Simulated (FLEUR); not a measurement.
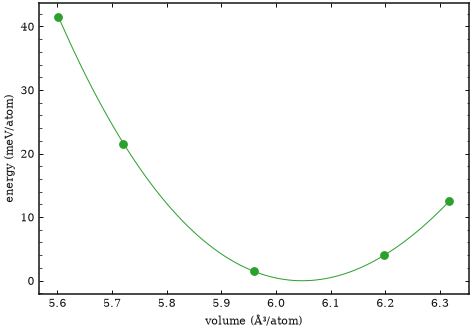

The figure shows the energy against volume.

Computed with FLEUR MaX-R8.1 (later development tree): all-electron LAPW DFT, no spin polarisation; energies at scaled volumes of the given cell, shape and fractions fixed, counted from the fit's minimum, third-order Birch-Murnaghan fit. Level: RPBE.

For which of these solids was it computed?
A. BN, F-43m (No. 216)
B. BP, F-43m (No. 216)
C. W, Im-3m (No. 229)

Answer. A, BN: energy from 1.49 meV/atom to 41.49 meV/atom, V0 6.048 Å³/atom, B0 358 GPa. The others give: W, energy from 1 meV/atom to 138 meV/atom, V0 16.36 Å³/atom, B0 291 GPa; BP, energy from 1.36 meV/atom to 44.90 meV/atom, V0 11.96 Å³/atom, B0 156 GPa.
